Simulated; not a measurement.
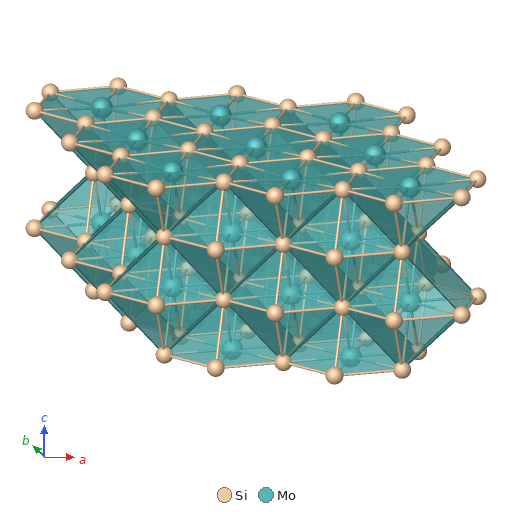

System: S on a slab of content Si₂Mo. The picture shows the clean slab (repeated in the plane, vacuum cut away).

The given structure:
```xyz
12
Lattice="4.5114 0.0000 0.0000 -2.2557 3.9107 0.0000 0.0000 0.0000 23.7672" Properties=species:S:1:pos:R:3 pbc="T T T"
Si    0.0000    1.2901    8.5001
Si    2.2557    2.6206    8.5001
Mo    2.2557    0.0000    8.5001
Si    2.2557    1.2901   10.7558
Si    0.0000    2.6206   10.7558
Mo    0.0000    0.0000   10.7558
Si    0.0000    1.2887   13.0330
Si    2.2557    2.6220   13.0330
Mo    2.2557    0.0000   12.9862
Si    2.2557    1.2720   15.2661
Si    0.0000    2.6387   15.2661
Mo    0.0000    0.0000   15.1701
```

Input of one of the runs behind the figure:
```
crystal:
  lattice:
    - [4.5114405025, 0.0, 0.0]
    - [-2.2557202513, 3.9106920066, 0.0]
    - [0.0, 0.0, 25.7671607538]
  atoms:
    - { symbol: Si, position: [0.1649403354, 0.3298806707, 0.3298772449] }
    - { symbol: Si, position: [0.8350596647, 0.6701193293, 0.3298772449] }
    - { symbol: Mo, position: [0.5, 0.0, 0.3298772449] }
    - { symbol: Si, position: [0.6649403354, 0.3298806707, 0.4174196899] }
    - { symbol: Si, position: [0.3350596646, 0.6701193293, 0.4174196899] }
    - { symbol: Mo, position: [0.0, 0.0, 0.4174196899] }
    - { symbol: Si, position: [0.1647593387, 0.3295186774, 0.5058003936] }
    - { symbol: Si, position: [0.8352406613, 0.6704813226, 0.5058003936] }
    - { symbol: Mo, position: [0.5, 0.0, 0.5039821501] }
    - { symbol: Si, position: [0.6626284186, 0.3252568372, 0.5924683901] }
    - { symbol: Si, position: [0.3373715814, 0.6747431628, 0.5924683901] }
    - { symbol: Mo, position: [0.0, 0.0, 0.5887365158] }
    - { symbol: S, position: [0.9126284186, 0.3252568372, 0.6646532931] }
basis:
  ecutwfc: 420
kpoints:
  mp_grid: { grid: [9, 9, 1] }
hamiltonian:
  xc: pbesol
scf:
  occupations: { method: gaussian, width: 0.1 }
output:
  forces: true
  eigenvalues: true
  write_density: true
  write_potential: true
  elf: true
  volumetric_format: npy
relax:
  adjacent_minimum: "off"
  f_tol: 0.02
  max_steps: 25
  constraints:
    - { sites: [0, 1, 2, 3, 4, 5, 6, 7, 8, 9, 10, 11] }
    - { site: 12, fix: xy }
efield:
  axis: 3
  dipole_correction: true
  ramp_width: 0.04
```

Launched with:
```bash
dft run input.yaml --threads 2 --pin off --max-ram 5120MiB --backend cpu --events-out ev --progress --plain --runs-dir out
```

Method: energy and height of an adatom over a grid of places on the top face of the given rigid slab, only its height relaxed, places count in fractions of the surface's own cell from its highest atom, energies count from the lowest place, plane waves with PAW datasets, Γ-centred k mesh. Level: PBEsol, no spin polarisation.

- wave cutoff: 420 eV
- k mesh: 9×9×1
- occupations: Gaussian
- smearing width: 0.1 eV
- boundary: dipole corrected
- surface cell: (1, 1)

What does the calculation give for the energy of the adatom over the surface cell, seen from above?

The lowest grid place is (0, 0.75) in fractions of the surface cell, with the adatom 1.79 Å high, and (0.75, 0.75) is as low within 0.02 eV; the highest is (0, 0), 1.29 eV above it, at a height of 2.06 Å. The adsorption energy at the lowest place is −4.93 eV, counted from the clean slab and the free adsorbate.

Energy above the lowest place (eV); rows: first fraction, columns: second fraction:
```
         0  0.25   0.5  0.75
   0  1.29  0.54  0.49  0.00
0.25  0.39  0.54  1.21  1.11
 0.5  0.92  0.93  0.49  1.11
0.75  0.39  0.93  0.66  0.00
```

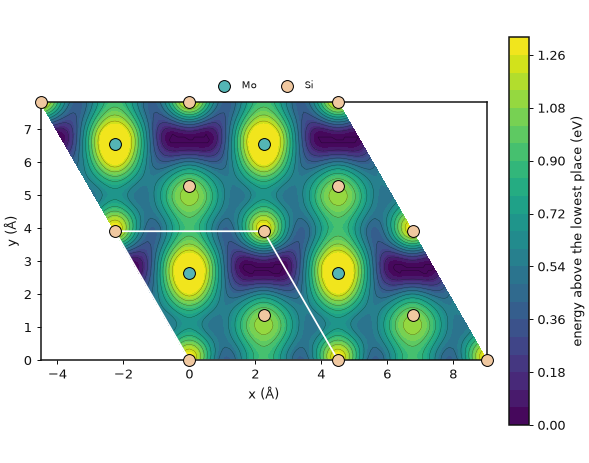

The map is interpolated from a 4×4 grid and repeated; circles mark the atoms within 1 Å of the top, the white lines the surface cell, whose origin is the highest atom.

Note: xc potential rough in thin density.

Cost: 11 timed runs behind this (PBEsol relaxation; inputs of 12 to 13 atoms) needed 60 s to 2.5 min of wall time each (median 92 s), on 2 threads of AMD EPYC 9R45 (Zen 5). The hosts were shared with other jobs. The program was a development build.
